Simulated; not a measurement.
**Single-point calculation, with input and output: SiC**

The run: single-point calculation of SiC (P1, 8 atoms in the cell). Method and program: DFT LDA, scalar-relativistic, plane waves, PAW, PAW set soft_1, no spin polarisation.

The structure derives from a Materials Project entry. Figures and captions count atoms from 1; the log counts them from 0 in places.

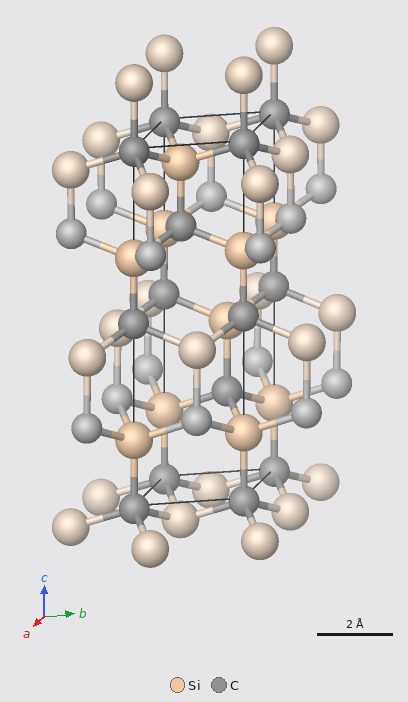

*The structure as given in the input (ball-and-stick view of the cell of the calculation, seen slightly off an axis; neighbours outside the cell are drawn fainter). An atom can appear more than once, as a periodic image.*

Near neighbours in the periodic cell (some may lie outside the picture): Si has 4 C at 1.80 to 1.96 Å; C has 4 Si at 1.80 to 1.96 Å.

Results in brief

| quantity | value |
| --- | --- |
| outcome | converged |
| space group (tolerance 0.01 Å) | P1 (1) |
| electrons treated | 32 |
| free energy | −3408.4466 eV |
| Fermi energy | 10.782 eV |
| gap on the k-point mesh | 1.67 eV |
| pressure | 1.16 GPa |
| largest force (length of the vector) | 2.143 eV/Å |
| hardware | 2 threads of Arm Neoverse N1, 98 GiB of memory available, shared host |
| wall time | 85 s (CPU time 2.8 min) |
| peak memory | 0.8 GiB |

Remarks

Warnings of the run: the PAW datasets were made with another functional.

Input
```yaml
crystal:
  lattice:
    - [3.0584677755, 0.0, 0.0]
    - [-1.5292338877, 2.6487107903, 0.0]
    - [0.0, 0.0, 10.0120151167]
  atoms:
    - { symbol: Si, position: [0.6712023462, 0.3333333333, 0.9272555463] }
    - { symbol: Si, position: [0.3287976538, 0.6666666667, 0.4484301049] }
    - { symbol: Si, position: [0.0047238055, 0.0, 0.6929881307] }
    - { symbol: Si, position: [-0.0047238055, 0.0, 0.1828133911] }
    - { symbol: C, position: [0.6535882225, 0.3333333333, 0.7470408806] }
    - { symbol: C, position: [0.3464117775, 0.6666666667, 0.2525749204] }
    - { symbol: C, position: [0.0098484271, 0.0, 0.510086236] }
    - { symbol: C, position: [-0.0098484271, 0.0, -0.00919121] }
basis:
  ecutwfc: 520.0
kpoints:
  mp_grid: { grid: [12, 12, 4] }
hamiltonian:
  xc: lda
  pseudopotentials: { kind: paw, paw: { folder: soft_1 } }
scf:
  occupations: { method: gaussian, width: 0.05 }
output:
  forces: true
  stress: true
  eigenvalues: true
  write_density: true
  write_potential: true
  elf: true
  volumetric_format: npy
```

Launch command:
```bash
dft run input.yaml --threads 2 --pin off --max-ram 4096MiB --backend cpu --events-out ev --progress --plain --runs-dir out
```

Output
```
Warning: [file] the record states the generating functional pbe (its physics header spells it `PBE`), which answers neither for hamiltonian.xc's functional nor for the lda family's — results may be inconsistent (PPs are generated against a specific XC)
Warning: [file] the record states the generating functional pbe (its physics header spells it `PBE`), which answers neither for hamiltonian.xc's functional nor for the lda family's — results may be inconsistent (PPs are generated against a specific XC)
Engine: dft, aarch64-unknown-linux-gnu
Pseudopotentials: kind: paw
Pseudopotential: Si, paw, valence charge 4, recommended cutoff 420 eV (normal), [file]
Pseudopotential: C, paw, valence charge 4, recommended cutoff 420 eV (normal), [file]
Functional definition: SPW92
  exchange = slater_x
  correlation = pw_c
Crystal: 8 atoms, lattice volume = 81.107 Å³
Basis set: ecut = 520 eV, 2173 PW (Γ)
Bands: 24, of which v1, the nominal top of the filled ones, is band 16 counted from 1 (15 counted from 0)
Symmetry: 1 space group operations
Space group: P1 (ITA 1), of the structure as read, at distance tolerance 4.3e-5 Å
k-points: 292 of 576 (time reversal used)
Non-local potential: Si, projectors of the file, l = 0: 2, l = 1: 2, l = 2: 1
Non-local potential: C, projectors of the file, l = 0: 2, l = 1: 2, l = 2: 1
PAW form: soft (Blöchl's): semilocal exchange-correlation on the pseudo side does not see the compensation charge
PAW frozen core: Si, regenerated for the run's functional, and the local potential with it (the file was generated under x = pbe(κ = 0.804, μ = 0.2195149727645171), c = pbe(β = 0.06672455060314922))
PAW frozen core: C, regenerated for the run's functional, and the local potential with it (the file was generated under x = pbe(κ = 0.804, μ = 0.2195149727645171), c = pbe(β = 0.06672455060314922))
PAW one-centre angular grid: Si, 110 points (default); XC on 64 Gauss nodes
PAW one-centre angular grid: C, 110 points (default); XC on 64 Gauss nodes
Initial density: superposition of atomic densities (chi_scale 0.1, normalization cell, long waves kept (reshape's long-wave potential 0.03 eV rms))
Initial wavefunctions: pseudopotential atomic-orbital guess
Functional: x = slater, c = lda
SCF iter   1: F=—  HF=-3414.923740 eV  |F-HF|=—  |Δ(HF+E_count)|=         —  Δρ=1.42e-1  dr2=1.98e1  ethr=3.10e-3  ⟨swp⟩=6.6  Hψ=40901  notcnv=0  defer=19
preconditioner: auto → none  [insulator: Δε(μ)=3.480 eV  Ē_g=12.882 eV  σ=0.050 eV  W_gap=1.00  n_scr=6 (ndim 8)  ℏωp=23.3 eV  f_vac=0.000  D(μ)=0.00/eV (n_scr^D=0)  ε∞_Penn≈4.3]
SCF iter   2: F=—  HF=-3408.619352 eV  |F-HF|=—  |Δ(HF+E_count)|=    6.30e0  Δρ=3.39e-2  dr2=6.57e-1  ethr=3.10e-3  ⟨swp⟩=4.0  Hψ=18279  notcnv=0  defer=799
SCF iter   3: F=—  HF=-3408.457705 eV  |F-HF|=—  |Δ(HF+E_count)|=   1.62e-1  Δρ=1.19e-2  dr2=5.94e-2  ethr=2.05e-3  ⟨swp⟩=2.9  Hψ=12595  notcnv=0  defer=801
SCF iter   4: F=—  HF=-3408.448300 eV  |F-HF|=—  |Δ(HF+E_count)|=   9.40e-3  Δρ=1.57e-3  dr2=7.09e-3  ethr=1.86e-4  ⟨swp⟩=3.1  Hψ=12052  notcnv=0  defer=801
SCF iter   5: F=—  HF=-3408.446659 eV  |F-HF|=—  |Δ(HF+E_count)|=   1.64e-3  Δρ=3.74e-4  dr2=1.55e-4  ethr=2.22e-5  ⟨swp⟩=2.0  Hψ=8950  notcnv=0  defer=801
SCF iter   6: F=—  HF=-3408.446652 eV  |F-HF|=—  |Δ(HF+E_count)|=   6.85e-6  Δρ=1.15e-4  dr2=2.44e-5  ethr=4.84e-7  ⟨swp⟩=2.0  Hψ=9877  notcnv=0  defer=801
SCF iter   7: F=—  HF=-3408.446647 eV  |F-HF|=—  |Δ(HF+E_count)|=   5.04e-6  Δρ=2.92e-5  dr2=3.62e-7  ethr=7.61e-8  ⟨swp⟩=2.0  Hψ=9597  notcnv=0  defer=801
SCF iter   8: F=-3408.446647 eV  HF=-3408.446647 eV  |F-HF|=2.60e-9  |Δ(HF+E_count)|=   3.05e-8  Δρ=7.81e-6  dr2=1.81e-8  ethr=3.13e-10  ⟨swp⟩=19.1  Hψ=65278  notcnv=0
SCF 1 converged in 8 iterations: F = -3408.446647 eV  dr2 = 1.81e-8
  greatest PAW one-centre occupation: 0.651 electrons in one spin orbital (limit 2), on the C atom at site 4 (counted from 0), in its partial waves of l = 0
```

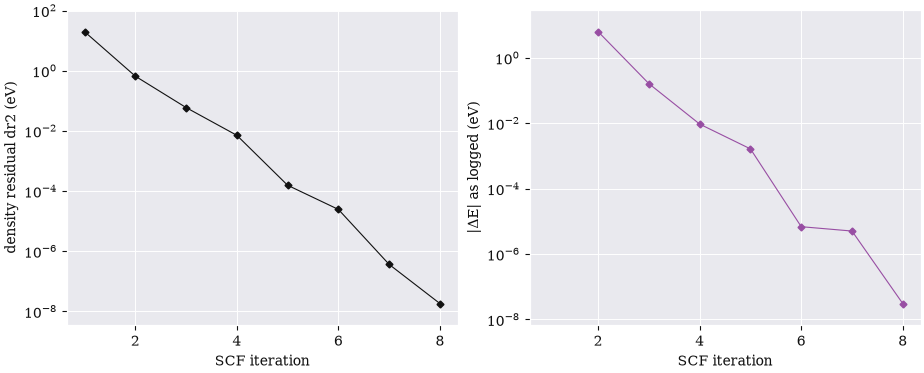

*Convergence of the self-consistent field: density residual dr2 and size of the energy change against the SCF iteration.*

The residual falls at every step.

```
SCF converged after 8 iterations
Free energy (F): -3408.446647 eV
Harris-Foulkes:  -3408.446647 eV  (|F-HF|=2.60e-9)
Internal energy: -3408.446647 eV  (E = F + TS)
E sigma→0 (E₀):  -3408.446647 eV
Fermi energy:    10.782002 eV
--- Per-component energies (eV) ---
  E_band       = 114.167021
  E_kinetic    = 537.834382
  E_local      = -397.272743  (includes V_loc(G=0)·N_el)
  E_nonlocal   = 189.978698
  E_hartree    = 131.770360
  E_xc         = -421.033153
  E_vxc        = -436.734363  (∫ρ·V_xc dr)
  E_paw        = -2310.710799  (= ΣΔE_a)
  E_vpaw       = -43.178731  (= ΣTr[D̂ρ^β])
  E_aug_tail   = 0.000041  (compensation charges beyond the density's cutoff)
  E_ewald      = -1139.602086
  E_core_change = 0.588653  (= ΣΔE_core)
  E_smearing   = -0.000000  (= −TS)
  E_closure    = -0.000000  (closes the sum)
  Σ components = -3408.446647   (vs F -3408.446647, Δ=0.00e0)
--- Forces (eV/Å), atoms counted from 1 ---
  atom   1  Si    -0.85732779     0.05245843     1.96305780
  atom   2  Si     0.91652425    -0.05394329    -1.57252710
  atom   3  Si    -1.06238621    -0.09827983    -0.78803784
  atom   4  Si     0.79833923     0.07236380     0.86395934
  atom   5  C      1.22841688     0.10036059     0.00717504
  atom   6  C     -0.96606031    -0.07290085    -0.33804898
  atom   7  C     -0.85800854     0.05258454    -0.75746506
  atom   8  C      0.80050412    -0.05264317     0.62187662
  max |Σ_I F_I| component: 1.02e-5 eV/Å
--- Stress (GPa, compression-positive) ---
        1.007602       0.758158       0.206616
        0.758158       0.650919       0.014108
        0.206616       0.014108       1.832673
  P = ⅓ Tr σ = 1.1637 GPa (11.637 kbar)
--- Band table (eV; the first three rows and the last of 292) ---
  k-point 0: bands = ["-6.2406", "-4.8345", "-4.5746", "-2.2668", "0.8145", "5.1659", "5.2293", "7.8315", "8.0986", "8.6229", "8.9186", "9.0624", "9.1198", "9.5275", "9.7527", "9.9450", "14.5189", "15.2775", "15.8451", "16.2276", "16.2889", "16.3186", "16.5829", "16.7604"]
  k-point 1: bands = ["-6.2070", "-5.1734", "-4.0713", "-2.6182", "1.2900", "3.7583", "6.6580", "7.8348", "8.1059", "8.5926", "8.8491", "9.0371", "9.1359", "9.2527", "9.7166", "9.9324", "14.5329", "15.2619", "15.9623", "16.2473", "16.3166", "16.5067", "16.6319", "16.8077"]
  k-point 2: bands = ["-6.1669", "-5.3515", "-3.4708", "-3.2090", "2.1732", "2.6246", "7.8248", "7.9379", "8.0674", "8.1641", "8.5707", "8.8113", "9.1368", "9.3159", "9.6707", "9.9195", "14.5488", "15.2231", "16.1714", "16.2725", "16.3370", "16.6177", "16.6836", "16.7643"]
  k-point 291: bands = ["-2.8127", "-2.0210", "-1.4407", "-0.8761", "1.0974", "1.4028", "2.1875", "2.3816", "5.5043", "5.8397", "5.9481", "6.8196", "6.9513", "7.2360", "7.8827", "8.2414", "11.9807", "12.2303", "13.3807", "13.9685", "15.5324", "15.8166", "16.8205", "17.0505"]
```

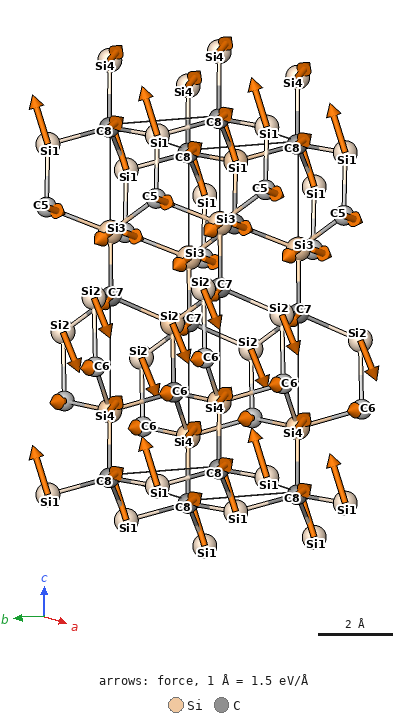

*Forces on the atoms as orange arrows (ball-and-stick view of the cell of the calculation, seen at an oblique angle; neighbours outside the cell are drawn fainter; atoms are numbered from 1 in the order of the input).*

The largest act on Si1 (2.14 eV/Å); Si2 (1.82 eV/Å); Si3 (1.33 eV/Å); C5 (1.23 eV/Å), among others. The geometry is not a stationary point of this energy.

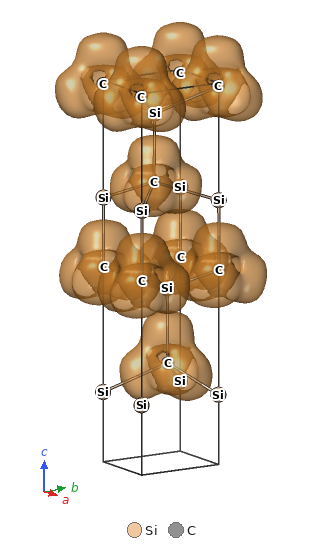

*Isosurface of the ELF at 0.7 (orange), seen slightly off an axis. Only the valence region is drawn (cores and ρ < 0.01 e/Å³ removed). Sticks mark near contacts. The outline is the cell set on symmetry axes.*

Values along some short contacts: Si–C (1.85 Å): the ELF peaks at about 0.95 between the atoms (localised, shared-pair bonding). In a PAW calculation such maps are meaningful between the atoms, not at the nuclei.

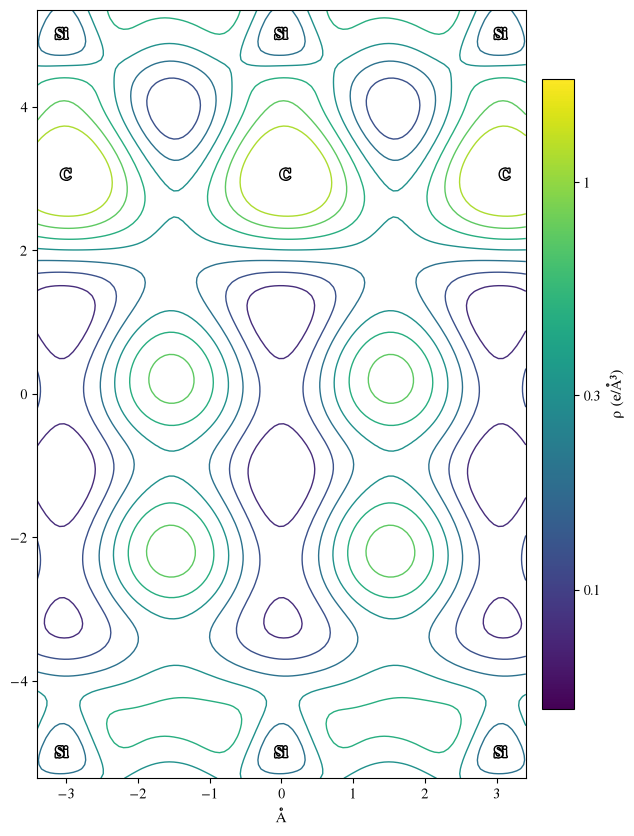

*Valence charge density (pseudo) on the (010) plane of the conventional cell.*

Si–C (1.96 Å): ρ at the midpoint is about 0.78 e/Å³. Away from the nuclei the density in this plane falls to 0.05 e/Å³ at its lowest.
